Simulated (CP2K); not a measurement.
**Energy of Au along an even scaling of the cell**

System: Au (Cmcm, 2 atoms in the cell).
Method: Kohn-Sham DFT of a periodic cell, PBE, GTH-PBE with UZH-TZVP basis, no spin polarisation (CP2K 2026.2).

The 6 runs differ only in the geometry, by an even scaling of the cell at fixed fractional positions. The structure derives from a Materials Project entry.

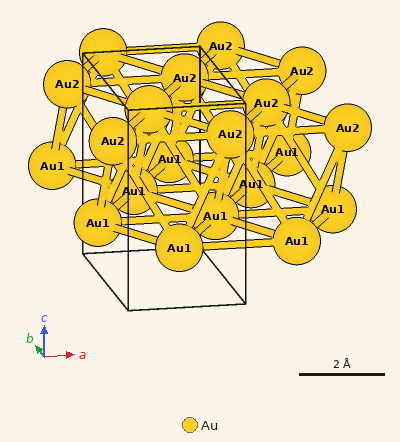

Figure 1. The structure of run 4 (ball-and-stick view of the cell 2 times as large as that of the calculation, set on its symmetry axes, repeated 2 × 2 × 1, seen slightly off an axis; atoms are numbered from 1 in the order of the input).

## Input of run 4
```
&GLOBAL
  PROJECT au_eos
  RUN_TYPE ENERGY_FORCE
  PRINT_LEVEL LOW
&END GLOBAL
&FORCE_EVAL
  METHOD QS
  STRESS_TENSOR ANALYTICAL
  &DFT
    BASIS_SET_FILE_NAME BASIS_MOLOPT_UZH
    POTENTIAL_FILE_NAME POTENTIAL_UZH
    WFN_RESTART_FILE_NAME previous-RESTART.kp
    &MGRID
      CUTOFF 500
      REL_CUTOFF 60
      NGRIDS 5
    &END MGRID
    &QS
      METHOD GPW
      EPS_DEFAULT 1.0E-10
    &END QS
    &KPOINTS
      SCHEME MONKHORST-PACK 11 11 6
      GAMMA_CENTERED T
      SYMMETRY T
      SYMMETRY_BACKEND SPGLIB
    &END KPOINTS
    &SCF
      SCF_GUESS RESTART
      EPS_SCF 1.0E-6
      MAX_SCF 100
      ADDED_MOS 16
      CHOLESKY OFF
      EPS_EIGVAL 1.0E-7
      &DIAGONALIZATION ON
        ALGORITHM STANDARD
      &END DIAGONALIZATION
      &MIXING ON
        METHOD BROYDEN_MIXING
        ALPHA 0.4
        BETA 1.5
        NBUFFER 8
      &END MIXING
      &SMEAR ON
        METHOD FERMI_DIRAC
        ELECTRONIC_TEMPERATURE [K] 580.226
      &END SMEAR
    &END SCF
    &XC
      &XC_FUNCTIONAL
        &GGA_X_PBE
        &END GGA_X_PBE
        &GGA_C_PBE
        &END GGA_C_PBE
      &END XC_FUNCTIONAL
    &END XC
    &PRINT
      &KPOINTS ON
      &END KPOINTS
      &MULLIKEN ON
      &END MULLIKEN
      &MO ON
        ENERGIES T
        OCCUPATION_NUMBERS T
        &EACH
          QS_SCF 0
        &END EACH
        ADD_LAST NUMERIC
      &END MO
    &END PRINT
  &END DFT
  &SUBSYS
    &CELL
      A 2.9390262157 0.0000000000 0.0000000000
      B -1.5656016864 2.4873211405 0.0000000000
      C 0.0000000000 0.0000000000 4.9255756512
      PERIODIC XYZ
    &END CELL
    &COORD
      SCALED
      Au  0.3346720300 0.6653279700 0.2500000000
      Au  0.6653279700 0.3346720300 0.7500000000
    &END COORD
    &KIND Au
      BASIS_SET TZVP-MOLOPT-PBE-GTH-q11
      POTENTIAL GTH-PBE-q11
    &END KIND
    &PRINT
      &ATOMIC_COORDINATES ON
      &END ATOMIC_COORDINATES
      &CELL ON
      &END CELL
    &END PRINT
  &END SUBSYS
  &PRINT
    &FORCES ON
    &END FORCES
    &STRESS_TENSOR ON
    &END STRESS_TENSOR
  &END PRINT
&END FORCE_EVAL
```

Command:
```bash
OMP_NUM_THREADS=1 cp2k.psmp -i au_eos.inp -o au_eos.out
```

Lattice vectors (Å) and fractional positions of run 4:
```
   2.939026    0.000000    0.000000
  -1.565602    2.487321    0.000000
   0.000000    0.000000    4.925576
Au  0.334672  0.665328  0.250000
Au  0.665328  0.334672  0.750000
```

Run 5 differs from it as follows:
```diff
-      A 2.9390262157 0.0000000000 0.0000000000
-      B -1.5656016864 2.4873211405 0.0000000000
-      C 0.0000000000 0.0000000000 4.9255756512
+      A 2.9581113363 0.0000000000 0.0000000000
+      B -1.5757682160 2.5034730291 0.0000000000
+      C 0.0000000000 0.0000000000 4.9575608049
```

## Results, with one run withheld

| run | volume per atom (Å³) | free energy per atom, from the lowest run given (meV) | pressure (GPa) |
| --- | --- | --- | --- |
| 1 | 16.592 | 110.27 | 20.66 |
| 2 | 16.945 | 70.28 | 15.74 |
| 3 | 17.298 | 40.45 | 11.43 |
| 4 | 18.004 | 6.43 | 4.32 |
| 5 | 18.357 | ? | ? |
| 6 | 18.710 | 0.00 | −1.17 |

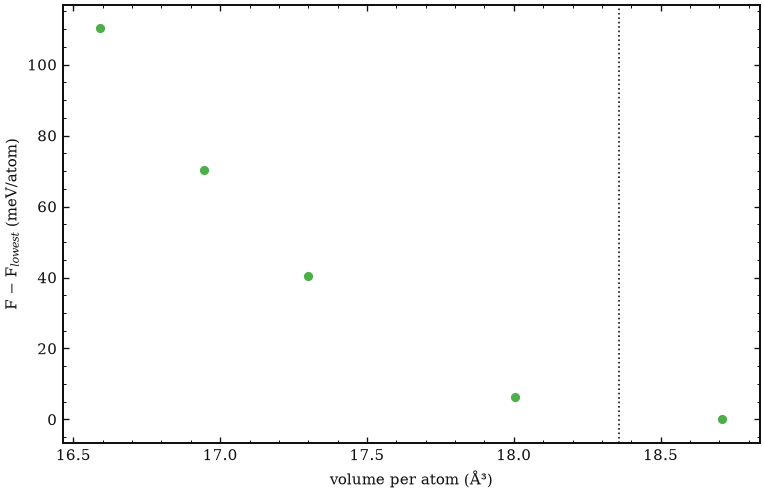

Figure 2. Free energy per atom of the runs given; the dotted line marks run 5.

Estimate the energy of run 5 from the others.

A cubic polynomial in V^(−2/3) (the Birch–Murnaghan form), fitted to the 5 runs given, misses them by under 0.01 meV per atom. With x = V^(−2/3) − 0.14845 Å⁻², it reads F = 28.412 + 10341 x + 9.5386e+05 x² + 5.7611e+06 x³ (meV per atom). At run 5 it gives 0.20 meV per atom, and the run itself gives 0.20. The slope of the fit gives a pressure −dF/dV of 1.40 GPa there, and the run prints 1.40 GPa. The fit has its minimum at 18.544 Å³ per atom, where V d²F/dV² gives 134 GPa. Cell shape and fractional positions are held, so this is the stiffness under even scaling; the relaxed bulk modulus wasn't computed.

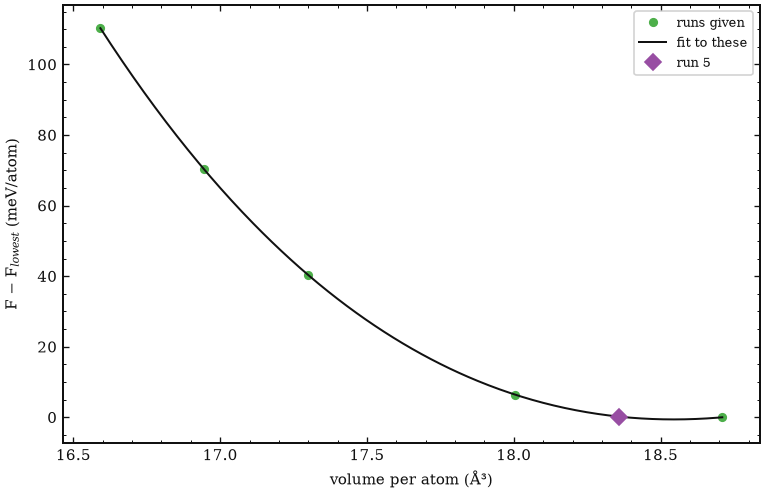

Figure 3. The fit and the withheld run.

## Some lines of the output (run 5)
```
[...]
 CELL| Volume [angstrom^3]:                                            36.713474
 CELL_REF| Volume [angstrom^3]:                                        36.713474
                        Smear method:                                FERMI_DIRAC
  Step     Update method      Time    Convergence         Total energy    Change
  Fermi energy:                                                 0.33944473198163
  Total energy:                                               -66.27972520078478
  Total energy (extrapolated to T->0):                        -66.27959210212006
 MO| E(Fermi):            0.339445 a.u.          9.236761 eV
```

Notes: Spin–orbit coupling is left out, which matters for Au.

Run times: 6 timed runs behind this (PBE single point; inputs of 2 atoms) took 1.8 to 2.5 min of wall time each (median 2.2 min), on one thread of Intel Xeon 6975P-C (Granite Rapids). The hosts were shared, so the times are rough.
